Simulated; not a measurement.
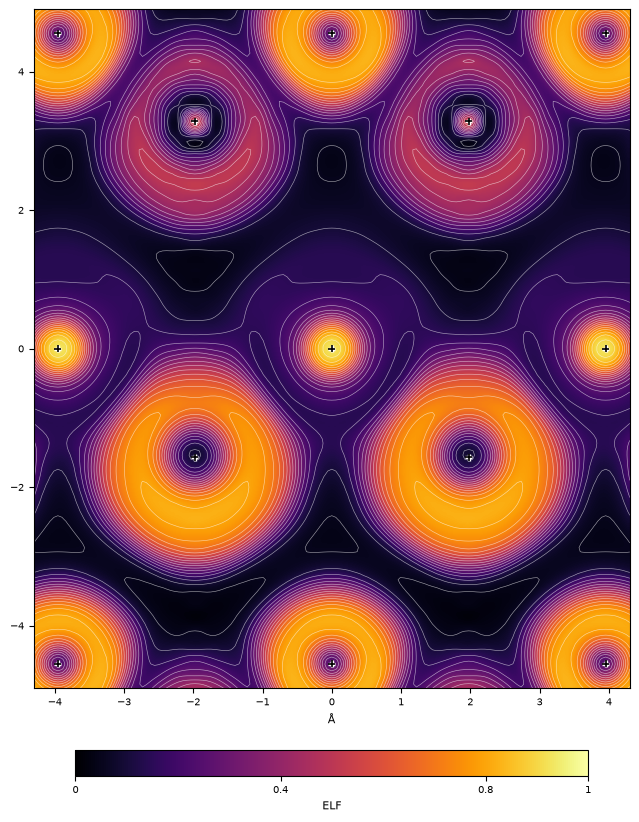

The electron localisation function on a plane through atoms (crosses mark nuclei in the plane).

Level of theory: DFT LDA, scalar-relativistic, plane waves, PAW.

Candidates:
A. CuBiSeO, a = 3.95 Å, b = 3.95 Å, c = 9.11 Å, α = 90.00°, β = 90.00°, γ = 90.00°. Space group P4/nmm; a cell that goes back to a database of computed crystals (as listed there, or changed since), not necessarily the ambient phase; not relaxed (largest force 0.5 eV/Å); computed pressure about −8 GPa in this cell; computed without spin polarisation.
B. ZnSe, a = 6.94 Å, b = 4.01 Å, c = 4.01 Å, α = 90.00°, β = 125.26°, γ = 90.00°. Space group Cm; changed on purpose from its base cell (all Se atoms moved +0.037 Å, as atom 2 towards its neighbour atom 2 (Se) at 4.008 A); computed pressure about −3 GPa in this cell.

Question: Which system is this?

Answer: Candidate A: CuBiSeO on the (100) plane of the conventional cell, which holds Cu, Bi, Se and O. Bi–O (2.35 Å): the ELF peaks at about 0.85 in the valence shell of O, 0.6 Å from its nucleus, and drops to about 0.20 between the two atoms; no localised pair shows between them. Cu–Se (2.52 Å): the ELF is about 0.40 at the midpoint.

Of two timed runs behind this (LDA single point; inputs of 2 to 8 atoms), the shorter took 13 s of wall time and the longer 40 s, on 1 to 2 threads of AMD EPYC 9B45 (Zen 5) or Arm Neoverse V2. The hosts were shared, so the times are rough. The program was a development build.
